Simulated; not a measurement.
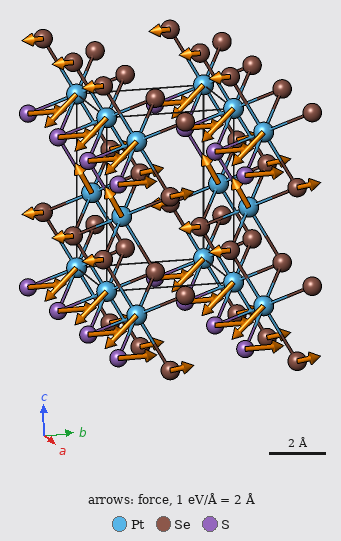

Starting geometry of solid Pt2Se3S (set up in Pm) with the computed forces as orange arrows. Style: ball-and-stick. Shown: the cell of the calculation, repeated 2 × 1 × 1 with one cell outlined, slightly off an axis.

Case: 3 of 4 S sites taken by Se, cell and atoms relaxed.

Level of theory: DFT PBE+D3(BJ), scalar-relativistic, plane waves, PAW. (plane-wave cutoff 420 eV; k-point mesh 10 × 8 × 6; occupations gaussian; smearing width 0.1 eV; no spin polarisation; cell and atoms relaxed; force threshold 0.015 eV/Å; at most 60 steps)

**Is this structure relaxed? If not, where do the atoms go?**

It isn't relaxed: the largest force vector, on a Pt atom, is 0.85 eV/Å. The final displacements follow the starting forces only in part (cosine between the two patterns 0.84). The largest move relative to the cell is that of the S atom, 0.084 Å roughly along +b. By element the largest moves are S 0.084 Å, Se 0.057 Å, Pt 0.044 Å. Cell: a 3.723 → 3.725 Å (0.0 %), b 4.784 → 4.791 Å (+0.1 %), c 6.449 → 6.451 Å (0.0 %), α 90.0° → 90.2°. Volume +0.2 %. Near-neighbour distances that change, for instance: Pt–S 2.493 → 2.412 Å, Pt–Se 2.493 → 2.541 Å, Pt–Se 2.493 → 2.518 Å. Bond angles that change, for instance: Pt–S–Pt 96.6° → 100.0°, S–Pt–S 96.6° → 100.0°, Pt–Se–Pt 96.6° → 93.8°. The space group stays Pm (No. 6). Over 4 accepted moves (5 points after the start) the energy falls by 13.7 meV per atom. Largest force component: 0.74 eV/Å at the start, 0.0067 eV/Å at the end. The pressure goes from 0.52 to −0.05 GPa. At 1 point the geometry stayed and the basis and grid were re-selected for the new cell (energy shift of less than 0.05 meV per atom at most each time). The run took 3.8 min on 1 thread of Intel(R) Xeon(R) 6975P-C (Granite Rapids), with other jobs on the host, peak memory 0.9 GiB.
